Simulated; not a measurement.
# Single-point calculation, with input and output: C (part 3 of 3)

The same run, continued: C (slab, 17 atoms in the cell); DFT, PBEsol, plane waves, PAW, spin-polarised; cutoff 420 eV, 11×11×1 k-mesh, Gaussian smearing of 0.05 eV, collinear spins. The structure derives from an entry of the Crystallography Open Database. Some settings of this run were made unusual or wrong on purpose.

Geometry of the input (Å; fractional positions):
```
2.5129  0.0000  0.0000
0.0000  2.5129  0.0000
0.0000  0.0000  29.2152
C  0.0000  0.5000  0.2567
C  0.0000  0.0000  0.2871
C  0.5000  0.0000  0.3175
C  0.5000  0.5000  0.3479
C  0.0000  0.5000  0.3784
C  0.0000  0.0000  0.4088
C  0.5000  0.0000  0.4392
C  0.5000  0.5000  0.4696
C  0.0000  0.5000  0.5000
C  0.0000  0.0000  0.5304
C  0.5000  0.0000  0.5608
C  0.5000  0.5000  0.5912
C  0.0000  0.5000  0.6216
C  0.0000  0.0000  0.6521
C  0.5000  0.0000  0.6825
C  0.5000  0.5000  0.7129
C  0.0000  0.5000  0.7433
```

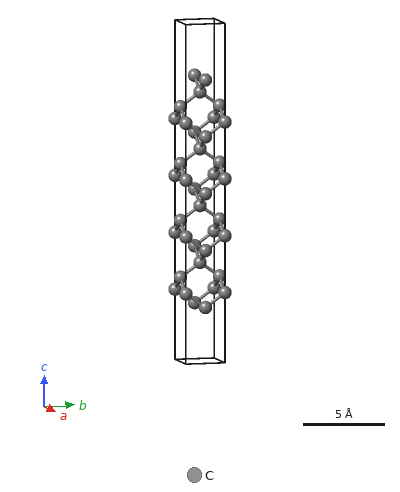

Fig. 1: The structure (ball-and-stick view of the cell of the calculation, with the vacuum cut short, seen slightly off an axis). An atom can appear more than once, as a periodic image.

```
SCF converged after 28 iterations
Magnetization: 0.1690 μB (34.0845 up, 33.9155 down)
Absolute magnetization: 0.1958 μB (∫|ρ↑−ρ↓|, with the PAW one-centre terms)
Spin contamination: 0.0027 ħ² per cell (⟨S²⟩ above its minimum at these occupations)
Per-site moments (μB) at R_I (Å): [(0.03436555980712252, 0.6347733712764956), (0.005047503243980166, 0.6347733705807151), (0.0009677782930516504, 0.6347733705807151), (0.0013720397890584078, 0.6347733712764957), (0.0011140325359992658, 0.6347733705807144), (0.00059270263780617, 0.6347733705807144), (0.0005043222728840205, 0.6347733705807147), (0.0003485466305156953, 0.6347733705807147), (0.0003890468865874629, 0.6347733712764957), (0.0003484318321239058, 0.6347733705807147), (0.0005039657328088678, 0.6347733705807147), (0.0005922358398083417, 0.6347733705807151), (0.0011131194534663488, 0.6347733705807151), (0.001370653616578486, 0.6347733712764957), (0.0009663557901567451, 0.6347733705807144), (0.005043023168320038, 0.6347733705807144), (0.03433997952222024, 0.6347733712764957)]
Free energy (F): -4186.061100 eV
Harris-Foulkes:  -4186.061100 eV  (|F-HF|=2.83e-10)
Internal energy: -4186.058717 eV  (E = F + TS)
E sigma→0 (E₀):  -4186.059908 eV
Entropy (-TS):   -0.002383 eV (-0.140 meV/atom)
Fermi energy:    3.366343 eV
Dipole field:    D = -0.000019 V/Å  (p = -0.000019 e·Å, saw-weighted, corrected)
Work function:   Φ+ = 7.5416 eV   Φ− = 7.5410 eV
Levels:          The Fermi level and band energies are counted from a zero that moves with the ramp; work functions are not
--- Per-component energies (eV) ---
  E_band       = -365.069705
  E_kinetic    = 1544.185069
  E_local      = -75903.787049  (includes V_loc(G=0)·N_el)
  E_nonlocal   = 454.841371
  E_hartree    = 37333.478458
  E_xc         = -815.094461
  E_vxc        = -1014.335753  (∫ρ·V_xc dr)
  E_paw        = -1618.833519  (= ΣΔE_a)
  E_vpaw       = -112.931522  (= ΣTr[D̂ρ^β])
  E_aug_tail   = 0.000140  (compensation charges beyond the density's cutoff)
  E_efield     = 0.000000  (sawtooth field / dipole correction)
  E_vefield    = 0.000000  (∫n·V_field dr)
  E_ewald      = 34818.792565
  E_core_change = 0.358709  (= ΣΔE_core)
  E_smearing   = -0.002383  (= −TS)
  E_closure    = 0.000000  (closes the sum)
  Σ components = -4186.061100   (vs F -4186.061100, Δ=0.00e0)
--- Forces (eV/Å), atoms counted from 1 ---
  atom   1  C      0.00000000     0.00000000     2.29590912
  atom   2  C      0.00000000     0.00000000    -2.41552611
  atom   3  C      0.00000000     0.00000000     0.25495249
  atom   4  C      0.00000000     0.00000000    -0.13680360
  atom   5  C      0.00000000     0.00000000     0.01577662
  atom   6  C      0.00000000     0.00000000    -0.01488485
  atom   7  C      0.00000000     0.00000000     0.00208651
  atom   8  C      0.00000000     0.00000000    -0.00254637
  atom   9  C      0.00000000     0.00000000     0.00000733
  atom  10  C      0.00000000     0.00000000     0.00254320
  atom  11  C      0.00000000     0.00000000    -0.00208235
  atom  12  C      0.00000000     0.00000000     0.01487538
  atom  13  C      0.00000000     0.00000000    -0.01577416
  atom  14  C      0.00000000     0.00000000     0.13678996
  atom  15  C      0.00000000     0.00000000    -0.25496059
  atom  16  C      0.00000000     0.00000000     2.41552103
  atom  17  C      0.00000000     0.00000000    -2.29587869
  max |Σ_I F_I| component: 4.91e-6 eV/Å
--- Stress (GPa, compression-positive) ---
       -4.397452       0.000000       0.000000
        0.000000      -4.397449       0.000000
        0.000000       0.000000      -3.592336
  P = ⅓ Tr σ = -4.1291 GPa (-41.291 kbar)
--- Band table (eV; the first three rows and the last of 72) ---
  k-point 0 ↑: bands = ["-18.3330", "-17.8894", "-17.2263", "-16.3466", "-15.2577", "-13.9720", "-12.5074", "-10.8877", "-9.1421", "-7.3054", "-5.4240", "-3.5560", "-3.0799", "-3.0799", "-2.6531", "-2.6531", "-2.0238", "-2.0238", "-1.7659", "-1.2035", "-1.2035", "-0.2157", "-0.2157", "-0.1210", "0.8923", "0.8923", "1.3094", "2.0170", "2.0170", "2.4482", "2.8925", "2.8925", "3.3477", "3.4654", "7.1543", "7.1543", "7.3424", "7.3448", "7.7019", "7.7024", "8.1615", "8.2008", "8.6300", "8.6495", "9.1322", "9.4624", "9.4624", "9.9823", "10.5885", "10.7128", "10.9244", "10.9244", "11.1681", "11.7076", "12.4478"]
  k-point 1 ↑: bands = ["-18.1791", "-17.7362", "-17.0743", "-16.1966", "-15.1109", "-13.8302", "-12.3737", "-10.7683", "-9.0470", "-7.2607", "-5.4954", "-3.9554", "-3.7984", "-3.2181", "-2.9520", "-2.8089", "-2.5303", "-2.2034", "-1.9102", "-1.6337", "-1.1044", "-0.9337", "-0.3800", "-0.1383", "0.4400", "0.8729", "0.9374", "1.6693", "1.9951", "2.0147", "2.5242", "2.8305", "3.2146", "3.3494", "6.8174", "7.2136", "7.8503", "7.8906", "8.1236", "8.3593", "8.7069", "8.9598", "9.2791", "9.3173", "9.5598", "9.7200", "9.7988", "10.5304", "10.7322", "10.8847", "10.9321", "11.0084", "11.7267", "11.9010", "12.4153"]
  k-point 2 ↑: bands = ["-17.7189", "-17.2782", "-16.6203", "-15.7492", "-14.6743", "-13.4116", "-11.9875", "-10.4504", "-8.8282", "-7.3422", "-6.2292", "-5.3954", "-5.1382", "-4.4628", "-4.0348", "-3.3669", "-2.5916", "-2.5759", "-2.1713", "-2.0881", "-1.5812", "-1.1583", "-0.8222", "-0.6690", "0.0735", "0.1398", "0.6474", "1.0457", "1.4821", "1.6773", "1.9757", "2.6193", "2.9076", "3.0330", "6.0111", "7.3689", "8.4112", "8.6884", "9.0539", "9.4690", "9.8642", "9.8848", "10.2345", "10.4259", "10.5189", "10.8923", "10.9713", "11.1316", "11.4097", "11.4663", "11.7773", "12.1578", "12.2947", "12.4044", "12.5551"]
  k-point 35 ↓: bands = ["-10.9810", "-10.6304", "-10.1603", "-9.6705", "-9.5367", "-9.5359", "-9.3908", "-9.2927", "-9.0980", "-8.8067", "-8.4644", "-8.1126", "-8.0933", "-7.9134", "-7.8792", "-6.7084", "-6.6883", "-5.5830", "-5.5755", "-4.8221", "-4.7728", "-4.2829", "-4.2497", "-4.0126", "-3.8843", "-3.7208", "-3.6339", "-3.3775", "-3.2715", "-3.2410", "-2.9094", "-2.8018", "1.9484", "1.9533", "3.4335", "3.4342", "8.0238", "8.4473", "8.4705", "8.8791", "9.4244", "9.7729", "9.8004", "10.3092", "11.2122", "11.4933", "11.5019", "12.2141", "12.9796", "13.3258", "13.5668", "14.1997", "15.0267", "15.4671", "15.5378"]
```

Outcome

| quantity | value |
| --- | --- |
| outcome | converged |
| electrons treated | 68 |
| free energy | −4186.0611 eV |
| Fermi energy | 3.366 eV |
| gap on the k-point mesh | none (metallic) |
| net moment of the cell | 0.17 μB |
| integrated absolute moment | 0.20 μB |
| largest force (length of the vector) | 2.416 eV/Å |
| wall time | 53 s (CPU time 1.7 min) |
| peak memory | 0.8 GiB |

Notes

This input holds a deliberate fault: a spin that needn't suit the system (`magnetization`). It hardly changed the energy here: the run converged to that of the sound run within 1 meV per atom.

Hardware used for the timed run behind this: 2 threads of Intel Xeon 6975P-C (Granite Rapids). The host was shared, and the program was a development build.
